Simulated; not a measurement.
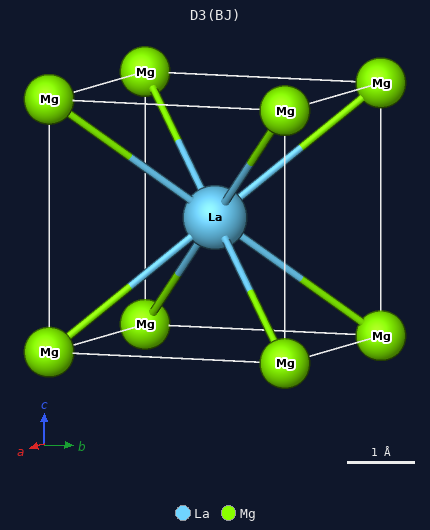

Crystalline LaMg (set up in Pm-3m), relaxed (cell and atoms) with several dispersion corrections. The picture shows the result with D3(BJ). Style: ball-and-stick. Shown: the cell of the calculation, slightly off an axis.

Computed with an electronic-structure code: PBEsol, built-in PAW. (plane-wave cutoff 420 eV; k-point mesh 7 × 7 × 7; occupations fermi-dirac; smearing width 0.05 eV; no spin polarisation; cell and atoms relaxed; force threshold 0.01 eV/Å)

| dispersion correction | volume (Å³/atom) | a (Å) |
| --- | --- | --- |
| D3(BJ) | 28.296 | 3.839 |
| D3(BJ)-ATM | 28.473 | 3.847 |
| none | ? | ? |
| D4 | 29.438 | 3.890 |

One row is withheld. What does the calculation give there?

Answer. With none the volume is the largest of the series, above D4 (29.438). The calculation gives 30.043 Å³/atom (a = 3.917 Å). In order of volume: D3(BJ) < D3(BJ)-ATM < D4 < none; the spread is 6.2 %.

Each member starts from this one structure; whether another phase lies lower wasn't checked.

Run times: 4 timed runs behind this (inputs of 2 atoms) took 3.9 to 5.2 s of wall time each, on 2 threads of Arm Neoverse V1. Among them: PBEsol cell relaxation, 3.9 s; PBEsol+D3(BJ) cell relaxation, 5.2 s. This isn't a like-for-like benchmark. The hosts were shared, so the times are rough. The program was a development build.
